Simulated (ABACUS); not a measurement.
**Run report: SnSe2, band-structure run (part 1 of 2)**

System: SnSe2 (P-3m1, 3 atoms in the cell).
Method: Kohn-Sham DFT of a periodic cell, M06-L, SG15 ONCV 1.2 PBE, no spin polarisation (ABACUS 3.10.1).

The structure derives from an entry of the Crystallography Open Database. It belongs to a series of runs on one base structure; here: bands on the converged density.

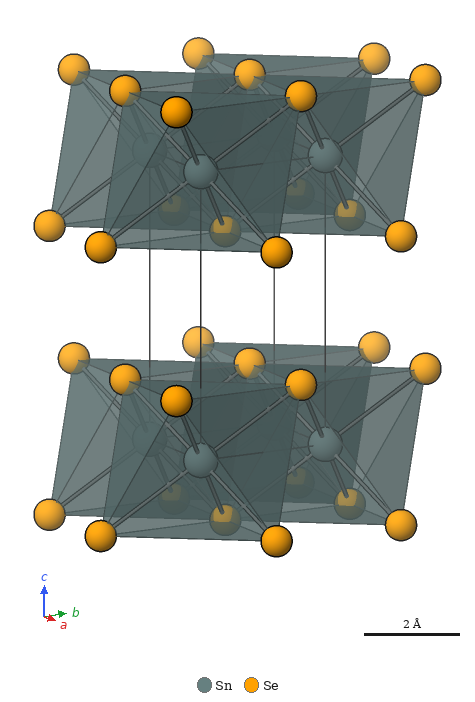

The structure (polyhedral view of the cell of the calculation, seen slightly off an axis; polyhedra are completed across the faces of the cell).

Summary:

- outcome: converged
- space group (tolerance 0.01 Å): P-3m1 (164)
- electrons treated: 26
- Fermi energy of the self-consistent step: 7.601 eV
- gap on the band path: 0.85 eV
- hardware: 4 threads of Intel Xeon @ 2.90GHz (Ice Lake), 16 GiB of memory available, shared host

Input file:
```
INPUT_PARAMETERS
suffix              SnSe2
calculation         nscf
basis_type          pw
pseudo_dir          ./
symmetry            -1
dft_functional      MGGA_X_M06_L+MGGA_C_M06_L
ecutwfc             101.0
pseudo_rcut         10
nspin               1
nbands              23
ks_solver           dav
smearing_method     fd
smearing_sigma      0.00367493
scf_thr             1e-08
scf_nmax            100
mixing_type         broyden
mixing_beta         0.7
mixing_tau          1
init_chg            file
pw_diag_thr         1e-07
out_band            1
kpar                4
```

File STRU:
```
ATOMIC_SPECIES
Sn 118.7100 Sn_ONCV_PBE-1.2.upf
Se 78.9710 Se_ONCV_PBE-1.2.upf

LATTICE_CONSTANT
1.8897261246

LATTICE_VECTORS
3.8110000000 0.0000000000 0.0000000000
-1.9055000000 3.3004228138 0.0000000000
0.0000000000 0.0000000000 6.1360000000

ATOMIC_POSITIONS
Direct

Sn
0.0
1
0.0000000000 0.0000000000 0.0000000000 1 1 1

Se
0.0
2
0.6666666667 0.3333333333 0.7510000000 1 1 1
0.3333333333 0.6666666667 0.2490000000 1 1 1
```

File KPT:
```
K_POINTS
12
Line
0.00000000 0.00000000 0.00000000 10 // G
0.50000000 0.00000000 0.00000000 10 // M
0.33333333 0.33333333 0.00000000 10 // K
0.00000000 0.00000000 0.00000000 10 // G
0.00000000 0.00000000 0.50000000 10 // A
0.50000000 0.00000000 0.50000000 10 // L
0.33333333 0.33333333 0.50000000 10 // H
0.00000000 0.00000000 0.50000000 1 // A
0.50000000 0.00000000 0.50000000 10 // L
0.50000000 0.00000000 0.00000000 1 // M
0.33333333 0.33333333 0.00000000 10 // K
0.33333333 0.33333333 0.50000000 1 // H
```

Run as:
```bash
OMP_NUM_THREADS=1 mpirun -np 4 abacus > log
```

What the program printed:
```
ABACUS v3.10.1

               Atomic-orbital Based Ab-initio Computation at UStc

 ------------------------------------------------------------------------------------

 READING GENERAL INFORMATION
                           global_out_dir = OUT.SnSe2/
                           global_in_card = INPUT
                               pseudo_dir = ./
                              orbital_dir =
                                    DSIZE = 4
                                    GSIZE = 1

 READING UNITCELL INFORMATION
                                    ntype = 2
                  lattice constant (Bohr) = 1.88973
              lattice constant (Angstrom) = 1

 READING ATOM TYPE 1
                               atom label = Sn
                      L=0, number of zeta = 1
                      L=1, number of zeta = 1
                      L=2, number of zeta = 1
             number of atom for this type = 1

 READING ATOM TYPE 2
                               atom label = Se
                      L=0, number of zeta = 1
                      L=1, number of zeta = 1
                      L=2, number of zeta = 1
             number of atom for this type = 2

                        TOTAL ATOM NUMBER = 3
DIRECT COORDINATES
    atom                   x                   y                   z     mag                  vx                  vy                  vz
taud_Sn1            0.0000000000        0.0000000000        0.0000000000  0.0000        0.0000000000        0.0000000000        0.0000000000
taud_Se1            0.6666666667        0.3333333333        0.7510000000  0.0000        0.0000000000        0.0000000000        0.0000000000
taud_Se2            0.3333333333        0.6666666667        0.2490000000  0.0000        0.0000000000        0.0000000000        0.0000000000

                          Volume (Bohr^3) = 520.823
                             Volume (A^3) = 77.178

 Lattice vectors: (Cartesian coordinate: in unit of a_0)
               +3.811                  +0                  +0
              -1.9055            +3.30042                  +0
                   +0                  +0              +6.136
 Reciprocal vectors: (Cartesian coordinate: in unit of 2 pi/a_0)
            +0.262398           +0.151496                  -0
                   -0           +0.302991                  -0
                   +0                  -0           +0.162973
 The esolver type has been set to : ksdft_pw

                PAO radial cut off (Bohr) = 10

 Read in pseudopotential file is Sn_ONCV_PBE-1.2.upf
                     pseudopotential type = NC
          exchange-correlation functional = PBE
                 nonlocal core correction = 0
                        valence electrons = 14
                                     lmax = 2
                           number of zeta = 0
                     number of projectors = 6
                           L of projector = 0
                           L of projector = 0
                           L of projector = 1
                           L of projector = 1
                           L of projector = 2
                           L of projector = 2
 XC functional updated to : MGGA_X_M06_L+MGGA_C_M06_L
          exchange-correlation functional = MGGA_X_M06_L+MGGA_C_M06_L
                PAO radial cut off (Bohr) = 10

 Read in pseudopotential file is Se_ONCV_PBE-1.2.upf
                     pseudopotential type = NC
          exchange-correlation functional = PBE
                 nonlocal core correction = 0
                        valence electrons = 6
                                     lmax = 2
                           number of zeta = 0
                     number of projectors = 6
                           L of projector = 0
                           L of projector = 0
                           L of projector = 1
                           L of projector = 1
                           L of projector = 2
                           L of projector = 2
 XC functional updated to : MGGA_X_M06_L+MGGA_C_M06_L
          exchange-correlation functional = MGGA_X_M06_L+MGGA_C_M06_L
     initial pseudo atomic orbital number = 0

 SETUP THE ELECTRONS NUMBER
            electron number of element Sn = 14
      total electron number of element Sn = 14
            electron number of element Se = 6
      total electron number of element Se = 12
            AUTOSET number of electrons:  = 26
                           occupied bands = 13
                                   NBANDS = 23
                                   NLOCAL = 27

%%%%%%%%%%%%%%%%%%%%%%%%%%%%%%%%%%%%%%%%%%%%%%%%%%%%%%%%%%%%%%%%%%%%%%%%%%%%%%%%%%%%%%%%%%%%%%%%%%%%%%%%%%
 Warning: the number of valence electrons in pseudopotential > 4 for Sn: [Kr] 4d10 5s2 5p2
 Pseudopotentials with additional electrons can yield (more) accurate outcomes, but may be less efficient.
 If you're confident that your chosen pseudopotential is appropriate, you can safely ignore this warning.
%%%%%%%%%%%%%%%%%%%%%%%%%%%%%%%%%%%%%%%%%%%%%%%%%%%%%%%%%%%%%%%%%%%%%%%%%%%%%%%%%%%%%%%%%%%%%%%%%%%%%%%%%%

 SETUP THE PLANE WAVE BASIS
 energy cutoff for charge/potential (unit:Ry) = 404
            fft grid for charge/potential = [ 48, 48, 75 ]
                        fft grid division = [ 1, 1, 1 ]
        big fft grid for charge/potential = [ 48, 48, 75 ]
                                     nbxx = 172800
                                     nrxx = 172800

 SETUP PLANE WAVES FOR CHARGE/POTENTIAL
                    number of plane waves = 71295
                         number of sticks = 1429

 PARALLEL PW FOR CHARGE/POTENTIAL
     PROC   COLUMNS(POT)             PW
        1           1429          71295
 --------------- sum -------------------
        1           1429          71295
                            number of |g| = 3179
                                  max |g| = 36.5438
                                  min |g| = 0

----------- Double Check Mixing Parameters Begin ------------
mixing_type: broyden
mixing_beta: 0.7
mixing_gg0: 1
mixing_gg0_min: 0.1
mixing_ndim: 8
----------- Double Check Mixing Parameters End ------------

 SETUP K-POINTS
                                    nspin = 1
                                   nkstot = 93
K-POINTS DIRECT COORDINATES
 KPOINTS    DIRECT_X    DIRECT_Y    DIRECT_Z  WEIGHT
       1  0.00000000  0.00000000  0.00000000  1.0000
       2  0.05000000  0.00000000  0.00000000  1.0000
       3  0.10000000  0.00000000  0.00000000  1.0000
       4  0.15000000  0.00000000  0.00000000  1.0000
       5  0.20000000  0.00000000  0.00000000  1.0000
       6  0.25000000  0.00000000  0.00000000  1.0000
       7  0.30000000  0.00000000  0.00000000  1.0000
       8  0.35000000  0.00000000  0.00000000  1.0000
       9  0.40000000  0.00000000  0.00000000  1.0000
      10  0.45000000  0.00000000  0.00000000  1.0000
      11  0.50000000  0.00000000  0.00000000  1.0000
      12  0.48333333  0.03333333  0.00000000  1.0000
      13  0.46666667  0.06666667  0.00000000  1.0000
      14  0.45000000  0.10000000  0.00000000  1.0000
      15  0.43333333  0.13333333  0.00000000  1.0000
      16  0.41666666  0.16666666  0.00000000  1.0000
      17  0.40000000  0.20000000  0.00000000  1.0000
      18  0.38333333  0.23333333  0.00000000  1.0000
      19  0.36666666  0.26666666  0.00000000  1.0000
      20  0.35000000  0.30000000  0.00000000  1.0000
      21  0.33333333  0.33333333  0.00000000  1.0000
      22  0.30000000  0.30000000  0.00000000  1.0000
      23  0.26666666  0.26666666  0.00000000  1.0000
      24  0.23333333  0.23333333  0.00000000  1.0000
      25  0.20000000  0.20000000  0.00000000  1.0000
      26  0.16666666  0.16666666  0.00000000  1.0000
      27  0.13333333  0.13333333  0.00000000  1.0000
      28  0.10000000  0.10000000  0.00000000  1.0000
      29  0.06666667  0.06666667  0.00000000  1.0000
      30  0.03333333  0.03333333  0.00000000  1.0000
[... 63 further k points ...]

           k-point number in this process = 24
       minimum distributed K point number = 23

[... K-POINTS CARTESIAN COORDINATES: 24 rows ...]

[... K-POINTS DIRECT COORDINATES: 24 rows ...]

 SETUP PLANE WAVES FOR WAVE FUNCTIONS
     energy cutoff for wavefunc (unit:Ry) = 101
              fft grid for wave functions = [ 48, 48, 75 ]
                    number of plane waves = 10539
                         number of sticks = 409

 PARALLEL PW FOR WAVE FUNCTIONS
     PROC   COLUMNS(POT)             PW
        1            409          10539
 --------------- sum -------------------
        1            409          10539

 SETUP NONLOCAL PSEUDOPOTENTIALS IN PLANE WAVE BASIS
 Sn non-local projectors:
 projector 1 L=0
 projector 2 L=0
 projector 3 L=1
 projector 4 L=1
 projector 5 L=2
 projector 6 L=2
 Se non-local projectors:
 projector 1 L=0
 projector 2 L=0
 projector 3 L=1
 projector 4 L=1
 projector 5 L=2
 projector 6 L=2
      TOTAL NUMBER OF NONLOCAL PROJECTORS = 54

 Init Non-Local PseudoPotential table :
 Init Non-Local-Pseudopotential done.

                                     npwx = 8974

 -------------------------------------------
 NONSELF-CONSISTENT
```
